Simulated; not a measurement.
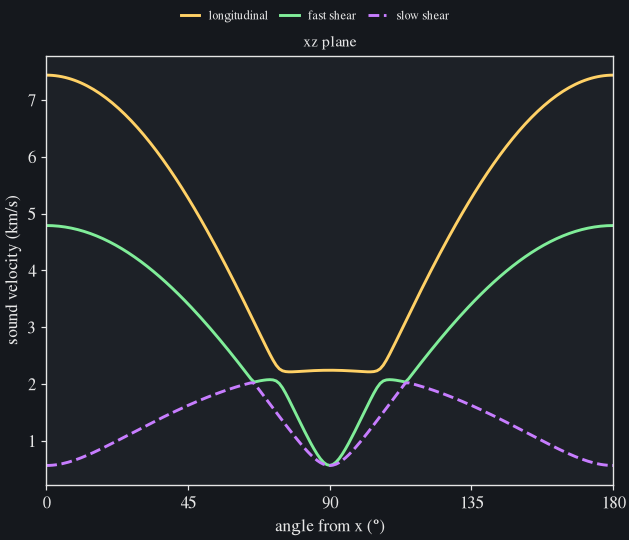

Plotted: sound velocities against the direction of travel in the xz plane, from the elastic constants and the density for WN₂, space group R-3m (No. 166).

Starting cell:
```yaml
crystal:
  lattice:
    - [1.50184, 0.86709, 4.76749]
    - [-1.50184, 0.86709, 4.76749]
    - [0.00000, -1.73418, 4.76749]
  atoms:
    - { symbol: W, position: [0.00000, 0.00000, 0.00000] }
    - { symbol: N, position: [0.26161, 0.26161, 0.26161] }
    - { symbol: N, position: [0.73839, 0.73839, 0.73839] }
```

Computed with an electronic-structure code: elastic stress-strain coefficients at zero temperature from small strains of the given cell, Voigt order xx yy zz yz xz xy, Cartesian axes of the cell vectors; plane waves with PAW datasets, Γ-centred k mesh. Level: r2SCAN with D3(BJ), no spin polarisation.

```tsv
setting	value
wave cutoff	500 eV
k mesh	12×12×12
occupations	fixed
ions	relaxed
strain amplitude	0.002
```

How fast does sound travel along the Cartesian axes?

Answer. Along x the longitudinal wave runs at 7.44 km/s and the transverse ones at 4.79 and 0.56 km/s; along y the longitudinal wave runs at 7.44 km/s and the transverse ones at 4.79 and 0.56 km/s; along z the longitudinal wave runs at 2.24 km/s and the transverse ones at 0.56 and 0.56 km/s; along x + y they run at 7.44, 4.79 and 0.56 km/s (density 9.44 g/cm³).

Limits of the calculation: a crossing between the sampled k points may be missed; dispersion damping borrowed.

The r2SCAN+D3(BJ) elastic-constant run behind this (3 atoms in its input) took 6.5 min on one thread of Intel Xeon Platinum 8488C (Sapphire Rapids), with a peak memory of 0.99 GiB. Launch command: `dft run input.yaml --threads 1 --pin off --max-ram 3072MiB --backend cpu --events-out ev --progress --plain --runs-dir out`. The host was shared, and the program was a development build.
